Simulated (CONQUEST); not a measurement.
## A series of single points on LaH$_{3}$

System: LaH$_{3}$ (Fm-3m, 8 atoms in the cell).
Method: Kohn-Sham DFT of a periodic cell, PBE, PseudoDojo NC PBE, no spin polarisation (CONQUEST 1.3).

The 7 runs differ only in the geometry, by an even scaling of the cell at fixed fractional positions. The structure derives from a Materials Project entry.

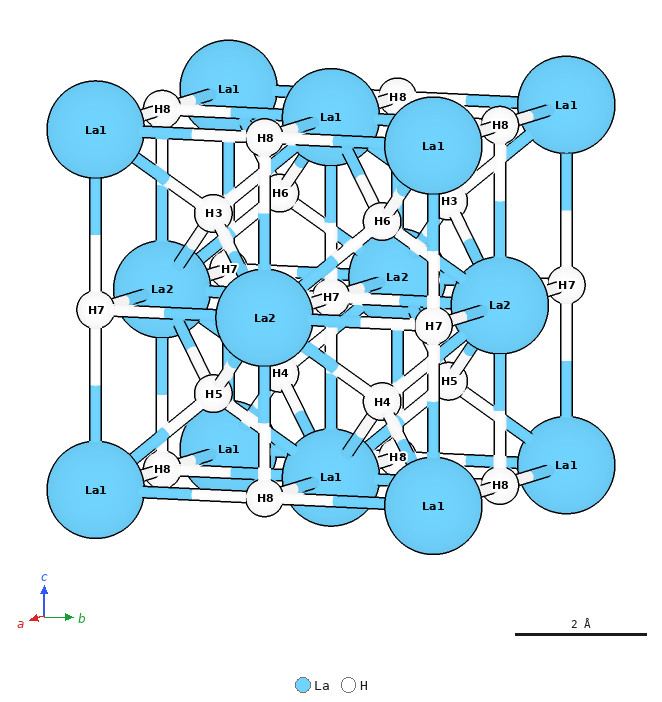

Figure 1. The structure of run 4 (ball-and-stick view of the cell 2 times as large as that of the calculation, set on its symmetry axes, seen slightly off an axis; atoms are numbered from 1 in the order of the input).

## Input of run 4
```
IO.Title LaH3
IO.Coordinates coords.dat
IO.FractionalAtomicCoords T
IO.Iprint 2
IO.Iprint_init 1
General.NumberOfSpecies 2
General.PseudopotentialType hamann
AtomMove.TypeOfRun static
AtomMove.FullStress T
Grid.PointsAlongX 40
Grid.PointsAlongY 40
Grid.PointsAlongZ 60
DM.SolutionMethod diagon
Diag.MPMesh T
Diag.GammaCentred T
Diag.MPMeshX 7
Diag.MPMeshY 7
Diag.MPMeshZ 5
Diag.kT 0.00183747
minE.SCTolerance 1e-6
SC.MaxIters 100
IO.AtomChargeOutput T
%block ChemicalSpeciesLabel
1 138.910 La
2 1.010 H
%endblock
```

Command:
```bash
OMP_NUM_THREADS=1 Conquest
```

Lattice vectors (Å) and fractional positions of run 4:
```
   3.940677    0.000000    0.000000
   0.000000    3.940677    0.000000
   0.000000    0.000000    5.572959
La  0.000000  0.000000  0.000000
La  0.500000  0.500000  0.500000
H   0.000000  0.500000  0.750000
H   0.500000  0.000000  0.250000
H   0.000000  0.500000  0.250000
H   0.500000  0.000000  0.750000
H   0.000000  0.000000  0.500000
H   0.500000  0.500000  0.000000
```

Run 5 has the same physical settings and fractional positions; its lattice vectors (Å) are:
```
   3.966775    0.000000    0.000000
   0.000000    3.966775    0.000000
   0.000000    0.000000    5.609867
```

## Results, with one run withheld

| run | volume per atom (Å³) | free energy per atom, from the lowest run given (meV) | pressure (GPa) |
| --- | --- | --- | --- |
| 1 | 10.169 | 23.65 | 8.55 |
| 2 | 10.385 | 13.69 | 6.24 |
| 3 | 10.601 | 6.70 | 4.21 |
| 4 | 10.818 | 2.26 | 2.42 |
| 5 | 11.034 | ? | ? |
| 6 | 11.250 | 0.00 | −0.69 |
| 7 | 11.467 | 1.99 | −2.11 |

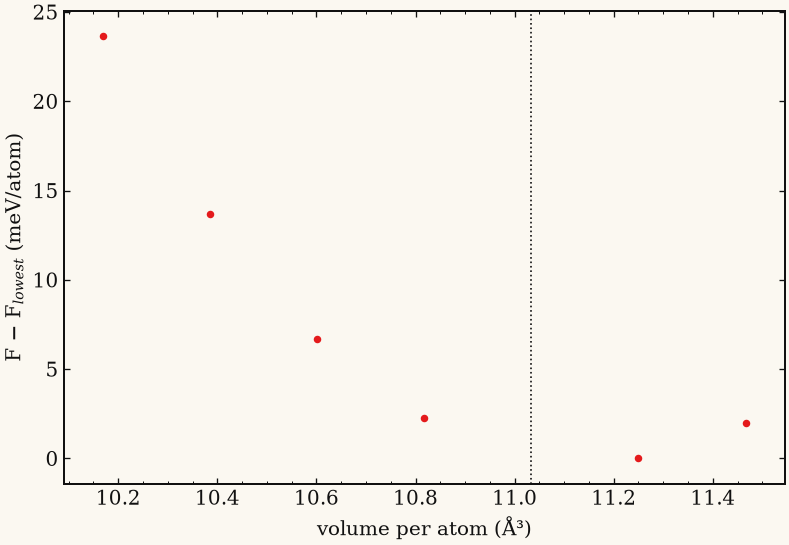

Figure 2. Free energy per atom of the runs given; the dotted line marks run 5.

Estimate the energy of run 5 from the others.

A cubic polynomial in V^(−2/3) (the Birch–Murnaghan form), fitted to the 6 runs given, misses them by at most 0.06 meV per atom. With x = V^(−2/3) − 0.20510 Å⁻², it reads F = 3.06 + 1394.6 x + 1.4989e+05 x² + 18795 x³ (meV per atom). At run 5 it gives 0.08 meV per atom, and the run itself gives 0.07. The slope of the fit gives a pressure −dF/dV of 0.77 GPa there, and the run prints 0.83 GPa. The two needn't agree exactly: the fit is approximate, and the printed stress carries an error of its own. The fit has its minimum at 11.143 Å³ per atom, where V d²F/dV² gives 76.8 GPa: the bulk modulus at this level, since symmetry fixes the shape and the positions.

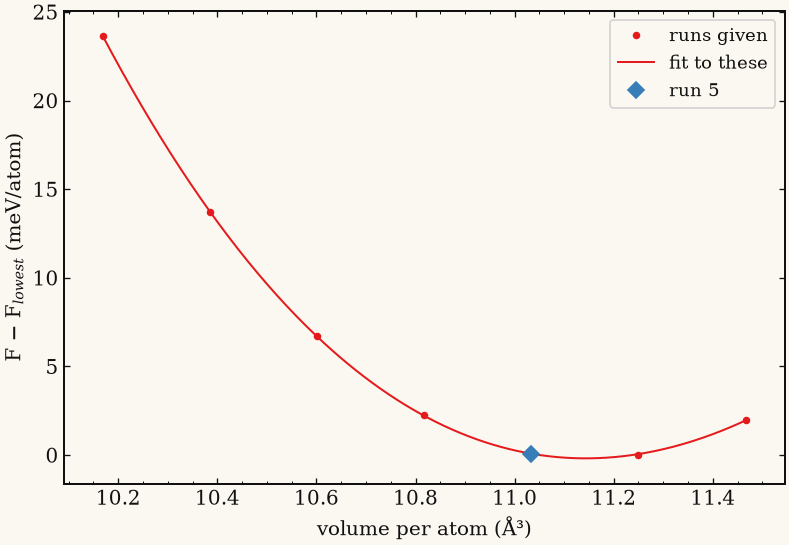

Figure 3. The fit and the withheld run.

## Some lines of the output (run 5)
```
[...]
          DFT Total Energy                 :       -73.815389230629307 Ha
          Free Energy (E-TS)               :       -73.816545842362970 Ha
          DFT Total Energy                 :       -73.816428743426187 Ha
          Free Energy (E-TS)               :       -73.816589551659746 Ha
          DFT Total Energy                 :       -73.816455508981846 Ha
          Free Energy (E-TS)               :       -73.816597242619906 Ha
          DFT Total Energy                 :       -73.816450955630003 Ha
          Free Energy (E-TS)               :       -73.816597632511886 Ha
          DFT Total Energy                 :       -73.816455331750333 Ha
          Free Energy (E-TS)               :       -73.816596984741707 Ha
          DFT Total Energy                 :       -73.816453655276831 Ha
      | Free Energy as E-TS      =       -73.816596984741707 Ha
      |* DFT total energy        =       -73.816453655276831 Ha
    force: Average pressure:      0.83343007 GPa
```

Notes: With a small basis of atomic orbitals these values can differ much from converged plane-wave results.

Run times: 7 timed runs behind this (PBE equation of state) took 73 to 86 s of wall time each (median 77 s), on one thread of Intel Xeon 6975P-C (Granite Rapids). The hosts were shared with other jobs, which can slow a run.
